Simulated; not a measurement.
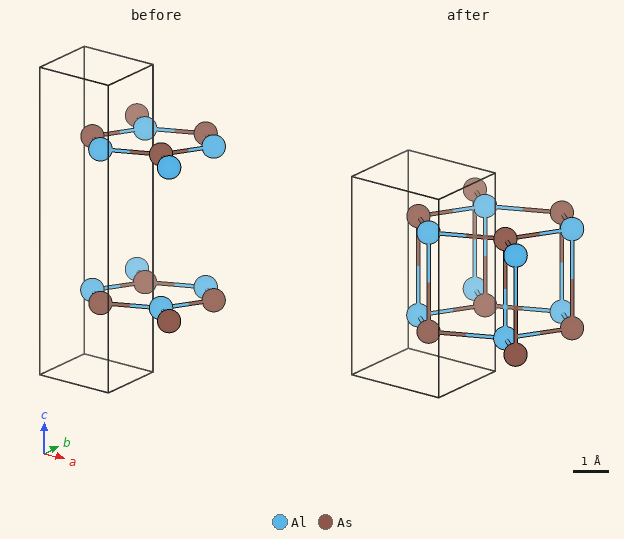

The structure of crystalline AlAs (a generated structure, set up in P6_3/mmc) (coarse preliminary run) before (left) and after (right) a relaxation, at one scale.

The picture is a ball-and-stick view of the cell of the calculation, repeated 2 × 2 × 1 with one cell outlined, seen slightly off an axis.

Case: B → Al, N → As on all its sites, cell and atoms relaxed.

Computed with DFT r2SCAN, scalar-relativistic, plane waves, PAW.

The input:
```yaml
crystal:
  lattice:
    - [3.3007774094, 0.0, 0.0]
    - [-1.6503887047, 2.8585570887, 0.0]
    - [0.0, 0.0, 9.0727951017]
  atoms:
    - { symbol: Al, position: [0.3333333333, 0.6666666667, 0.25] }
    - { symbol: Al, position: [0.6666666667, 0.3333333333, 0.75] }
    - { symbol: As, position: [0.3333333333, 0.6666666667, 0.75] }
    - { symbol: As, position: [0.6666666667, 0.3333333333, 0.25] }
basis:
  ecutwfc: 500
kpoints:
  mp_grid: { grid: [6, 6, 2] }
hamiltonian:
  xc: r2scan
scf:
  occupations: { method: gaussian, width: 0.1 }
output:
  forces: true
  stress: true
  eigenvalues: true
relax:
  adjacent_minimum: "off"
  f_tol: 0.05
  max_steps: 60
  cell: { stress_tol: 0.5 }
```

Run as
```bash
dft run input.yaml --threads 1 --pin off --max-ram 2560MiB --backend cpu --events-out ev --progress --plain --runs-dir out
```

**Summarise the run.**

The atoms keep their places relative to the cell (all moves are under 0.005 Å). Cell: a = b 3.301 → 4.180 Å (+26.6 %), c 9.073 → 5.849 Å (−35.5 %). Volume +3.4 %. Near-neighbour distances that change, for instance: Al1–As3 4.536 → 2.925 Å, As3–As3 3.301 → 4.180 Å, Al1–As4 1.906 → 2.413 Å. The space group stays P6_3/mmc (No. 194). Over 13 accepted moves (15 points after the start) the energy falls by 12.484 eV per cell of the calculation. All forces vanish by symmetry, so only the cell relaxes. Pressure: 84.24 GPa at the start and 0.03 GPa at the end. At 2 points the geometry stayed and the basis and grid were re-selected for the new cell (energy shift of 36.6 meV per cell of the calculation at most each time).

Run time: the r2SCAN cell relaxation behind this (4 atoms in its input) needed 2.5 min (wall time) on one thread of Intel Xeon at 2.5 GHz (Skylake/Cascade Lake), with a peak memory of 0.58 GiB. The host was shared with other jobs. The program was a development build.
